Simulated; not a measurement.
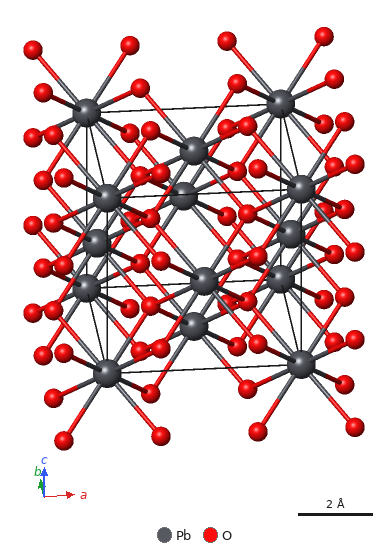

Reference structure: crystalline PbO$_{2}$ (set up in Fm-3m). The picture is a ball-and-stick view of the conventional cell (4 times the calculation's cell), seen from a free direction. Lengths and directions refer to the drawn axes.

Level of theory: DFT PBEsol, scalar-relativistic, plane waves, PAW. Set-up: plane-wave cutoff 420 eV; k-point mesh 14 × 14 × 14; occupations gaussian; smearing width 0.1 eV; no spin polarisation.

The variant: All lengths are scaled by −2.0 % (volume −6.0 %), the atoms keeping their fractional coordinates. No relaxation follows.

What does the calculation give for the changed structure?

Answer. Energy change: +24.4 meV per atom. Pressure: 0.0 GPa before, 11.0 GPa after. All forces vanish by symmetry. It is metallic before and after. Among the bonded contacts that change: O–Pb 2.307 → 2.260 Å. The space group stays Fm-3m (No. 225).

The changed structure in the same view:

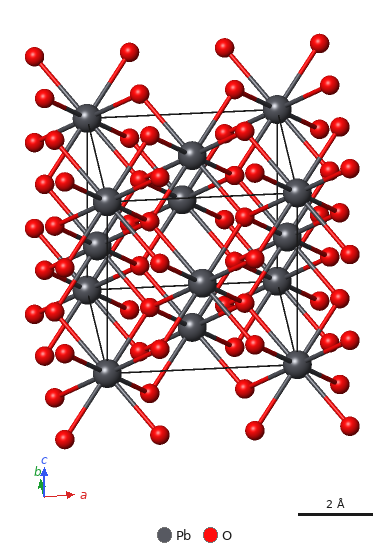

Wall times with 3 atoms in the input: PBEsol single point, 4 s; PBEsol cell relaxation, 18 s. They ran on one thread of Arm Neoverse V1. This isn't a like-for-like benchmark. The hosts were shared with other jobs. The program was a development build.
